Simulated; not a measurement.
TiPbO₃ (P4mm, No. 99): the end point of a relaxation with DFT, PAW plane waves, pbe+U.

```xyz
5
Lattice="3.8476 0.0000 0.0000 0.0000 3.8476 0.0000 0.0000 0.0000 4.7797" Properties=species:S:1:pos:R:3 pbc="T T T"
Pb    0.0000    0.0000    4.4101
Ti    1.9238    1.9238    2.3042
O     1.9238    1.9238    0.5589
O     1.9238    0.0000    2.8399
O     0.0000    1.9238    2.8399
```

What will a projected-potential map along [001] show? Computed as the sum of neutral-atom potentials (tabulated electron scattering factors, B = 0.3 Å²) projected along the beam and smoothed by 0.25 Å; brighter is more positive.

The columns repeat on a square net with a repeat of 3.85 Å (plane group p4mm). The brightest columns hold 1 Pb per repeat; in falling brightness follow 1 Ti + 1 O (about 55 %), 1 O (about 15 %). Brightness is counted from the darkest point of the image. The shortest distance between visible columns is 1.92 Å in projection. Along the beam the structure repeats every 4.78 Å.

```json
{"column": "Pb", "atoms along the beam per repeat": "1 Pb", "peak brightness": "100 %"}
{"column": "Ti + O", "atoms along the beam per repeat": "1 Ti, 1 O", "peak brightness": "55 %"}
{"column": "O", "atoms along the beam per repeat": "1 O", "peak brightness": "15 %"}
```

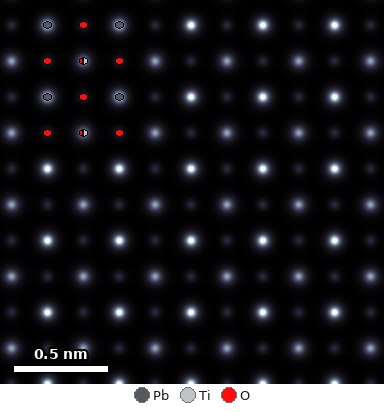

The simulated image, with the columns of the model marked in one corner.

What mean inner potential do neutral atoms give for this crystal?

About 18 V (the sum of the forward scattering factors over the cell volume; bonding usually lowers the true value).

Cost: the run behind this (10 atoms in its input) needed 5.2 min (wall time) on 2 threads of Intel Xeon Platinum 8259CL (Skylake/Cascade Lake), with a peak memory of 0.82 GiB. Launch command: `dft run input.yaml --threads 2 --pin off --max-ram 4096MiB --backend cpu --events-out ev --progress --plain --runs-dir out`. The host was shared, and the program was a development build.
